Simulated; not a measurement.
Consider SrPd5.

The calculation's input:

```
crystal:
  lattice:
    - [5.11420356, 0.0, 0.0]
    - [-2.55710178, 4.4290302031, 0.0]
    - [0.0, 0.0, 4.2128830459]
  atoms:
    - { symbol: Sr, position: [0.0, 0.0, 0.0] }
    - { symbol: Pd, position: [0.3333333333, 0.6666666667, 0.0] }
    - { symbol: Pd, position: [0.6666666667, 0.3333333333, 0.0] }
    - { symbol: Pd, position: [0.5, 0.0, 0.5] }
    - { symbol: Pd, position: [0.5, 0.5, 0.5] }
    - { symbol: Pd, position: [0.0, 0.5, 0.5] }
basis:
  ecutwfc: 420
kpoints:
  mp_grid: { grid: [12, 12, 8] }
hamiltonian:
  xc: pbesol
scf:
  occupations: { method: gaussian, width: 0.1 }
output:
  forces: true
  stress: true
  eigenvalues: true
  write_density: true
  write_potential: true
  elf: true
  volumetric_format: npy
relax:
  adjacent_minimum: "off"
  f_tol: 0.01
  max_steps: 30
  cell: { stress_tol: 0.1, fix: [volume] }
```

Command:

```sh
dft run input.yaml --threads 1 --pin off --max-ram 2560MiB --backend cpu --events-out ev --progress --plain --runs-dir out
```

Below, planes, directions and counts refer to the conventional cell (a = 5.11 Å, b = 5.11 Å, c = 4.23 Å, α = 90.00°, β = 90.00°, γ = 120.00°).

The fields are those of the run's last geometry, not of the input's.

Space group P6/mmm; changed on purpose from its base cell (volume × 0.88, shape and atoms relaxed); computed pressure about 23 GPa in this cell.

Theory: DFT PBEsol, scalar-relativistic, plane waves, PAW.

Question: What will maps of the valence pseudo-density and electron localisation function show?

Answer: Pd–Pd (2.55 Å): ρ is about 0.44 e/Å³ halfway; the ELF is about 0.20 at the midpoint; no shared electron pair shows on this line.
Sr–Pd (3.31 Å): ρ is about 0.12 e/Å³ halfway; the ELF is about 0.10 at the midpoint: no localised pair shows between them.

Question: Does the calculation make it a metal, or give it a gap?

Answer: It has no gap at the Fermi level at this level of theory.

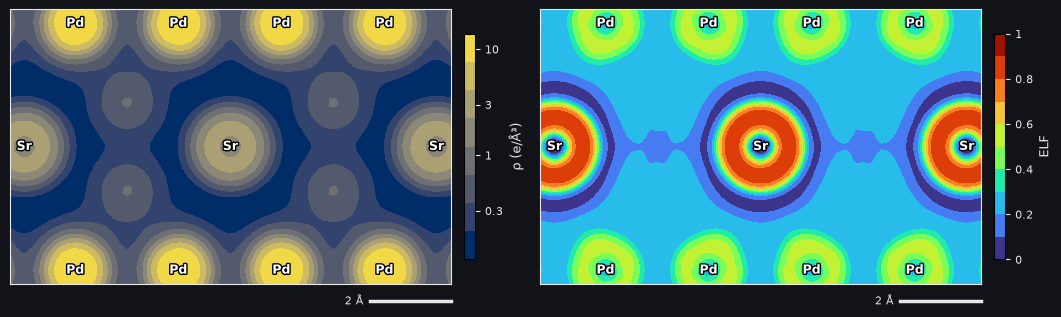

Computed valence pseudo-density and electron localisation function on the (101) plane of the conventional cell, in this order. 

The PBEsol fixed-volume relaxation behind this (6 atoms in its input) took 1.7 min (wall time) on one thread of Arm Neoverse V2, with a peak memory of 0.62 GiB. The host was shared, and the program was a development build.
